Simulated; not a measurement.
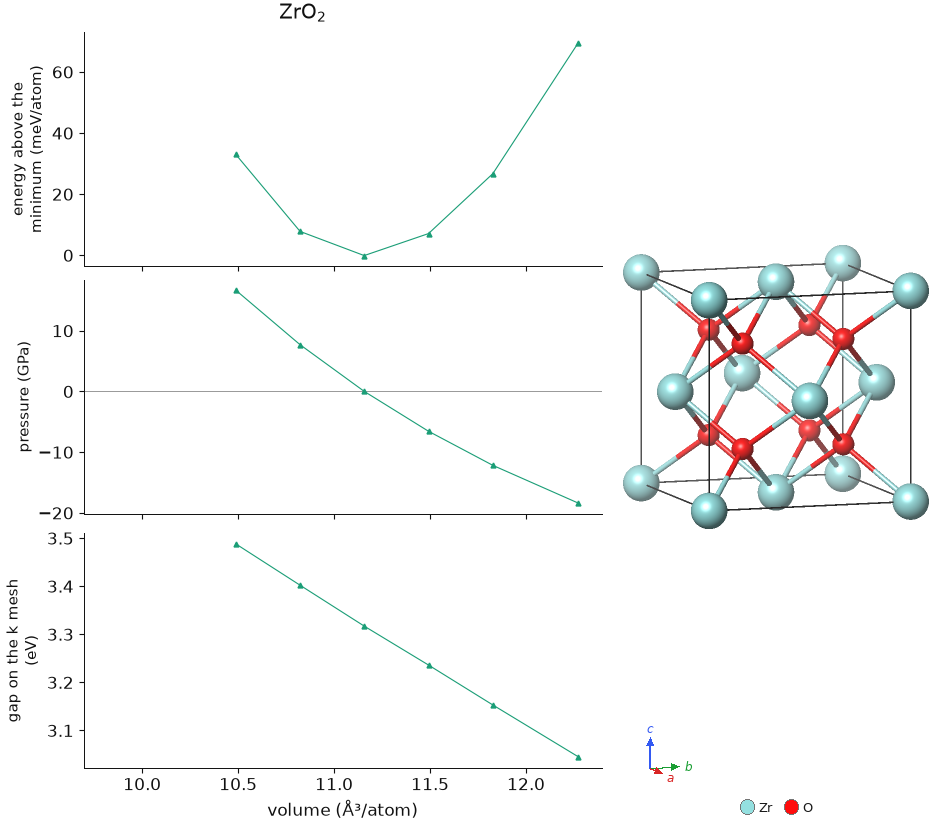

The plot gives the computed energy above the minimum, pressure and gap on the k mesh against volume for ZrO₂, space group Fm-3m (No. 225). The conventional cell is drawn beside the plot.

Starting cell:
```yaml
crystal:
  lattice:
    - [0.00000, 2.55790, 2.55790]
    - [2.55790, 0.00000, 2.55790]
    - [2.55790, 2.55790, 0.00000]
  atoms:
    - { symbol: Zr, position: [0.00000, 0.00000, 0.00000] }
    - { symbol: O, position: [0.25000, 0.25000, 0.25000] }
    - { symbol: O, position: [0.75000, 0.75000, 0.75000] }
```

Computed with an electronic-structure code: third-order Birch-Murnaghan fit to density functional energies at scaled volumes of the given relaxed cell, shape and atoms relaxed at each volume (as far as symmetry leaves them free); energies count from the fitted minimum; plane waves with PAW datasets, Γ-centred k mesh. Level: PBE, no spin polarisation.

- wave cutoff: 420 eV
- k mesh: 8×8×8
- occupations: Gaussian
- smearing width: 0.02 eV

The points at volume 9.818 Å³/atom and 10.153 Å³/atom are left out of the plot. What values does the calculation give there?

```json
{"volume (Å³/atom)": "9.818", "energy above the minimum (meV/atom)": "147.9", "pressure (GPa)": "39.52", "gap on the k mesh (eV)": "3.661"}
{"volume (Å³/atom)": "10.153", "energy above the minimum (meV/atom)": "78.6", "pressure (GPa)": "27.19", "gap on the k mesh (eV)": "3.574"}
```

Wall times with 3 atoms in the input, where recorded: PBE single point (7 runs), 0.98 to 1.3 s each; PBE cell relaxation, 6.3 s. They ran on one thread of Arm Neoverse V1. Launch command: `dft run input.yaml --threads 1 --pin off --max-ram 2560MiB --backend cpu --events-out ev --progress --plain --runs-dir out`. This isn't a like-for-like benchmark. The hosts were shared, so the times are rough. The program was a development build.
